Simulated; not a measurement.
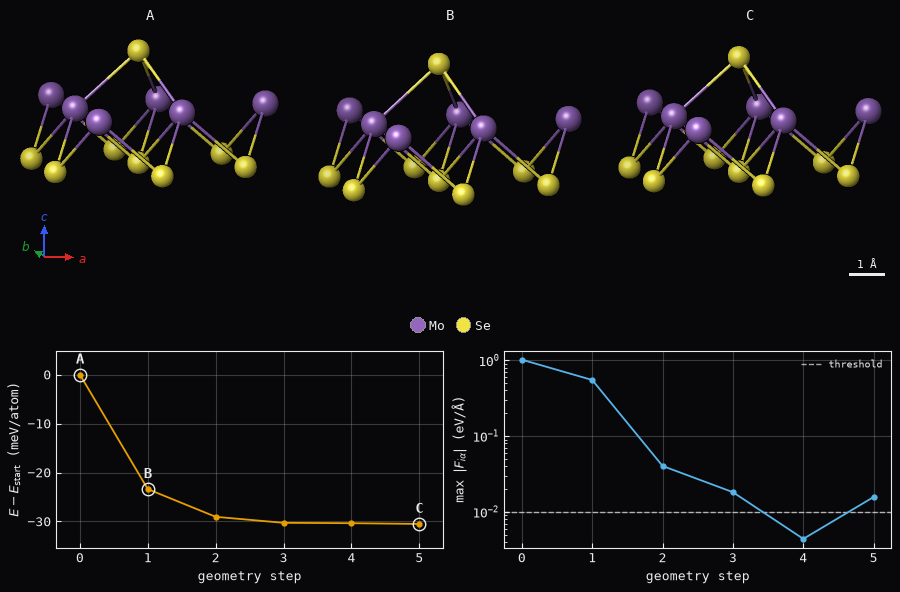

Frames of a relaxation of crystalline MoSe2 (set up in P-3m1), marked on the history of the run. Style: ball-and-stick. Shown: the atoms within 4.2 Å of the atom that moves most (axes of the 2 × 2 repeat of the cell, outlined in the plane, without the vacuum), slightly off an axis.

Case: volume × 0.94, shape and atoms relaxed.

These are results of an electronic-structure code, DFT PBE, scalar-relativistic, plane waves, PAW, not measurements. Settings: plane-wave cutoff 420 eV; k-point mesh 12 × 12 × 1; occupations gaussian; smearing width 0.02 eV; no spin polarisation; cell relaxed at fixed volume; force threshold 0.01 eV/Å; at most 30 steps.

Question: What happens along the run?

Answer: The run was cut off at its time limit before it had confirmed the relaxation, so the last structure need not be the relaxed one. Over 5 geometry steps the energy falls by 30.5 meV per atom. The largest force component goes from 1 to 0.016 eV/Å. The largest moves relative to the cell and the layer's centre, 0.27 Å, are those of Se atoms. Largest moves by element: Se 0.27 Å, Mo 0.23 Å. In the plane the drawn cell goes a 6.506 → 6.643 Å (+2.1 %), b 6.506 → 6.643 Å (+2.1 %). Near-neighbour distances that change, for instance: Mo–Se 2.490 → 2.542 Å. The space group stays P-3m1 (No. 164). From step 0 to 1: Se atoms move most (0.53 Å), energy −23.4 meV per atom. From step 1 to 5: Se atoms move most (0.26 Å), energy −7.1 meV per atom.

| step | E − E(0), meV/atom | largest force component, eV/Å |
| --- | --- | --- |
| 0 | 0.00 | 1.0197 |
| 1 | -23.39 | 0.5502 |
| 2 | -29.05 | 0.0403 |
| 3 | -30.28 | 0.0182 |
| 4 | -30.35 | 0.0044 |
| 5 | -30.50 | 0.0157 |

Timing: the PBE fixed-volume relaxation behind this (12 atoms in its input) was stopped at its time limit after 4.5 min of wall time on 2 threads of Intel Xeon at 2.7 GHz, with a peak memory of 1.1 GiB. The command was `dft run input.yaml --threads 2 --pin off --max-ram 5120MiB --backend cpu --events-out ev --progress --plain --runs-dir out`. The host was shared with other jobs. The program was a development build.
